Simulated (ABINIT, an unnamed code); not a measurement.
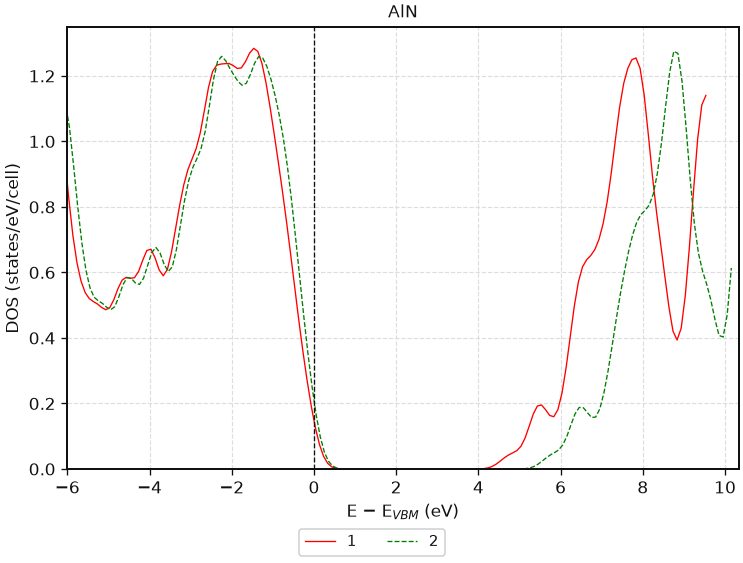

Total densities of states of rocksalt AlN, space group Fm-3m, 2 atoms in the primitive cell (cubic a = 4.069 Å), by two methods on the same cell. The DOS curves are built from the levels of the k mesh with Gaussians 0.55 eV wide, which also blur the band edges; ripples of that width can come from the mesh. Each is counted from its own valence-band top.

Which curve is which? The methods: BLYP (unnamed code), TB-mBJ (ABINIT).

1 is BLYP (unnamed code); 2 is TB-mBJ (ABINIT). BLYP (unnamed code) gives a gap of 4.53 eV and TB-mBJ (ABINIT) gives a gap of 5.52 eV.

Settings. BLYP (unnamed code): unnamed-code PAW, no spin polarisation, no spin-orbit coupling, 11×11×11 k mesh, 420 eV cutoff, Fermi-Dirac smearing of 0.05 eV (unnamed code). TB-mBJ (ABINIT): JTH PAW LDA v2.0, no spin polarisation, no spin-orbit coupling, 11×11×11 k mesh, 844 eV cutoff, Fermi-Dirac smearing of 0.05 eV (ABINIT).

Gaps are the smallest over all k points computed. The two runs differ in program as well. The PAW data sets were made with another functional. The usual form of AlN is wurtzite. BLYP (unnamed code): the k mesh misses the band edges, so the gap on the mesh is wider than the one along the path. LDA, GGA and most meta-GGA functionals understate gaps. TB-mBJ (ABINIT): the constant c of TB-mBJ comes from the pseudo density here, which moves gaps by up to 0.3 eV between sets of potentials. TB-mBJ (ABINIT): the mesh misses the band edges, which the band path finds closer together. The cell is at 4 GPa in BLYP.

Wall times with 2 atoms in the input: BLYP band structure in the unnamed code, 0.7 s on 2 threads of Arm Neoverse V2. The hosts were shared with other jobs. The unnamed code was a development build.
